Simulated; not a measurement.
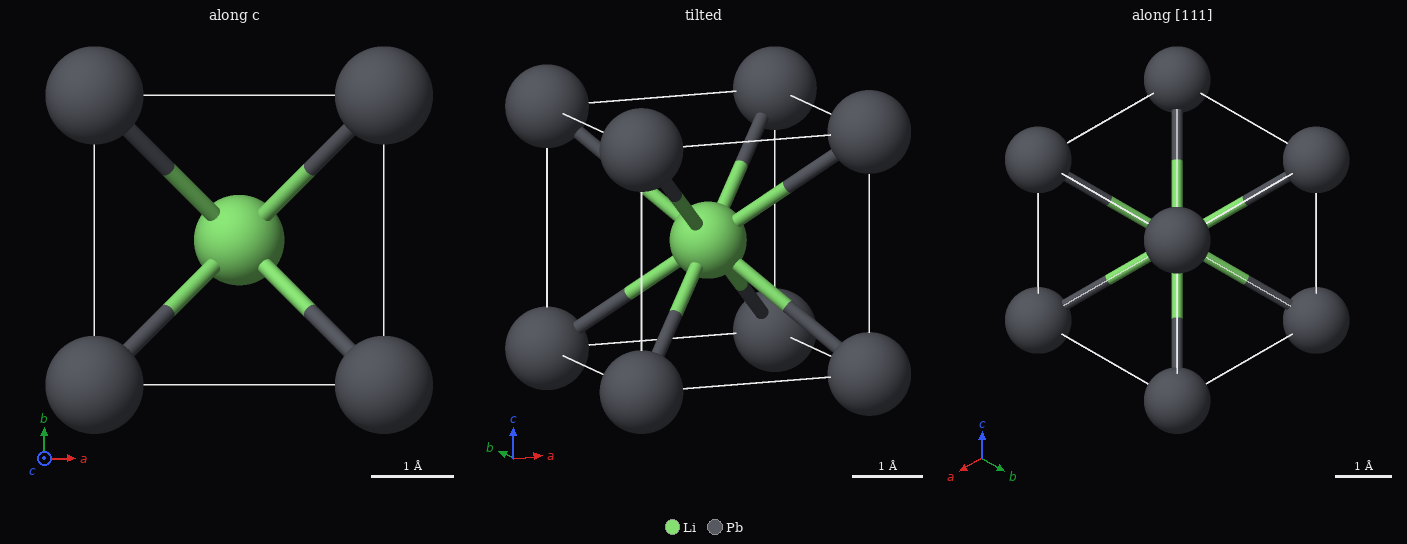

View along the c axis, slightly off an axis and along [111], drawn as a ball-and-stick model. Atoms at the boundary of the conventional unit cell (the box) are drawn once for each face, edge or corner they touch. Cell: a = 3.534 Å, b = 3.534 Å, c = 3.534 Å, α = 90.00°, β = 90.00°, γ = 90.00°.

- The compound is LiPb.
- Space group Pm-3m (No. 221), lattice primitive cubic.
- The structure type is caesium chloride (CsCl, B2) type.
- The cell comprises 1 formula unit: 1 Li, 1 Pb.
- Li sits among eight Pb in a cubic arrangement at about 3.1 Å. The Pb atoms are each bonded to eight Li in a cubic arrangement at about 3.1 Å.
- The bonds build a three-dimensional framework.

The initial geometry was a structure as deposited in the Crystallography Open Database. The cell was then strained or its atoms displaced on purpose. It went into a calculation with the program.

The run behind this (2 atoms in its input) took 5.4 s on one thread of Intel Xeon Platinum 8488C (Sapphire Rapids), with a peak memory of 0.43 GiB. The host was shared, and the program was a development build.
